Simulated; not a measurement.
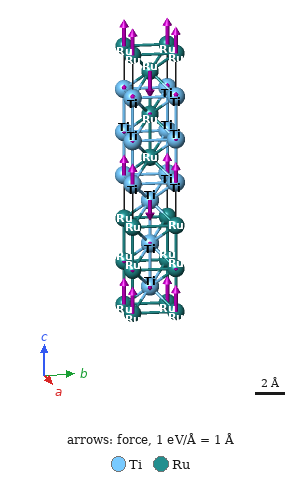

Starting geometry of an interface cell of composition TiRu with the computed forces as purple arrows. The picture is a ball-and-stick view of the cell of the calculation, seen slightly off an axis.

Case: antiphase boundary on (0 0 1), species swapped.

Level of theory: DFT PBEsol, scalar-relativistic, plane waves, PAW.

Input
```yaml
crystal:
  lattice:
    - [3.0459749843, 0.0, 0.0]
    - [0.0, 3.0459749843, 0.0]
    - [0.0, 0.0, 18.2758499059]
  atoms:
    - { symbol: Ti, position: [0.5, 0.5, 0.0833333333] }
    - { symbol: Ru, position: [0.0, 0.0, 0.0] }
    - { symbol: Ti, position: [0.5, 0.5, 0.25] }
    - { symbol: Ru, position: [0.0, 0.0, 0.1666666667] }
    - { symbol: Ti, position: [0.5, 0.5, 0.4166666667] }
    - { symbol: Ru, position: [0.0, 0.0, 0.3333333333] }
    - { symbol: Ru, position: [0.5, 0.5, 0.5833333333] }
    - { symbol: Ti, position: [0.0, 0.0, 0.5] }
    - { symbol: Ru, position: [0.5, 0.5, 0.75] }
    - { symbol: Ti, position: [0.0, 0.0, 0.6666666667] }
    - { symbol: Ru, position: [0.5, 0.5, 0.9166666667] }
    - { symbol: Ti, position: [0.0, 0.0, 0.8333333333] }
basis:
  ecutwfc: 420
kpoints:
  mp_grid: { grid: [12, 12, 2] }
hamiltonian:
  xc: pbesol
scf:
  occupations: { method: gaussian, width: 0.1 }
output:
  forces: true
  stress: true
  eigenvalues: true
  populations: true
  write_density: true
  write_potential: true
  elf: true
  volumetric_format: npy
relax:
  adjacent_minimum: "off"
  f_tol: 0.02
  max_steps: 45
  cell: { fix: [a, b, alpha, beta, gamma], stress_tol: 0.1 }
```

Launched with:
```bash
dft run input.yaml --threads 2 --pin off --max-ram 5120MiB --backend cpu --events-out ev --progress --plain --runs-dir out
```

**Is this structure relaxed? If not, where do the atoms go?**

It isn't relaxed: the largest force vector, on Ru atoms, is 1.90 eV/Å. The atoms end up moving mostly along the starting forces (cosine between the two patterns 0.90). The largest moves relative to the cell, 0.12 Å, are those of Ru2 and Ru11. Ru2 goes along +c. By element the largest moves are Ru 0.12 Å, Ti 0.10 Å. The drawn cell changes as follows: a = b unchanged at 3.046 Å, c 18.276 → 18.466 Å (+1.0 %); the volume changes by +1.0 %. Some distances before and after: Ru6–Ti8 3.046 → 3.217 Å, Ru2–Ru11 2.638 → 2.791 Å, Ti5–Ti8 2.638 → 2.771 Å, Ru2–Ti12 3.046 → 3.153 Å. The energy falls by 0.388 eV per cell of the calculation in 4 accepted moves (5 points after the start). Largest force component: 1.9 eV/Å at the start, 0.0066 eV/Å at the end. The pressure goes from 1.45 to −0.36 GPa. At 1 point the geometry stayed and the basis and grid were re-selected for the new cell (energy shift of 0.4 meV per cell of the calculation at most each time). The run took 3.6 min on 2 threads of Intel(R) Xeon(R) Platinum 8375C CPU @ 2.90GHz (Ice Lake), on a shared host, peak memory 1.1 GiB.
